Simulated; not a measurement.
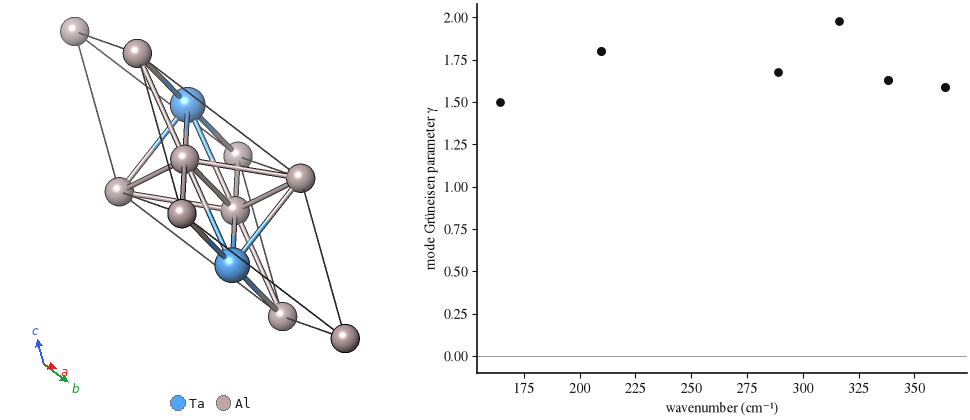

The plot gives the computed mode Grüneisen parameters against frequency for TaAl₃, space group I4/mmm (No. 139). The cell is drawn beside the plot.

Starting cell:
```
CELL_PARAMETERS angstrom
-1.89842 1.89842 4.22209
1.89842 -1.89842 4.22209
1.89842 1.89842 -4.22209
ATOMIC_POSITIONS crystal
Ta 0.50000 0.50000 0.00000
Al 0.00000 0.00000 0.00000
Al 0.75000 0.25000 0.50000
Al 0.25000 0.75000 0.50000
```

Method: mode Grüneisen parameters, minus d ln(frequency) over d ln(volume), from cells at 0.98 and 1.02 times the rest volume with shape and atoms relaxed, modes matched by rank; plane waves with PAW datasets, Γ-centred k mesh. Level: LDA, no spin polarisation.

| setting | value |
| --- | --- |
| wave cutoff | 420 eV |
| k mesh | 16×16×16 |
| occupations | Fermi–Dirac |
| smearing width | 0.15 eV |
| phonon method | linear response |
| q mesh | 1×1×1 |

> What range do the mode Grüneisen parameters cover, and does any mode soften under pressure?

They run from 1.50 to 1.98; none is negative, so every mode shown stiffens under compression.

Keep in mind: metal sensitive to the k mesh.

The computed values:

| at | frequency (cm⁻¹) | γ |
| --- | --- | --- |
| (0 0 0) | 164.1 | 1.50 |
| (0 0 0) | 209.5 | 1.80 |
| (0 0 0) | 209.5 | 1.80 |
| (0 0 0) | 288.7 | 1.68 |
| (0 0 0) | 316.0 | 1.98 |
| (0 0 0) | 338.3 | 1.63 |
| (0 0 0) | 338.3 | 1.63 |
| (0 0 0) | 363.5 | 1.59 |
| (0 0 0) | 363.5 | 1.59 |

Wall time of the runs: LDA cell relaxation (4 atoms), 82 s; LDA fixed-volume relaxation (2 runs, 4 atoms), 80 to 92 s each; LDA phonon run (3 runs), 7.7 to 8 min each. They ran on one thread of Arm Neoverse V1. Launch command: `dft run input.yaml --threads 1 --pin off --max-ram 3072MiB --backend cpu --events-out ev --progress --plain --runs-dir out`. Each time covers all that its run computed. The hosts were shared, and the program was a development build.
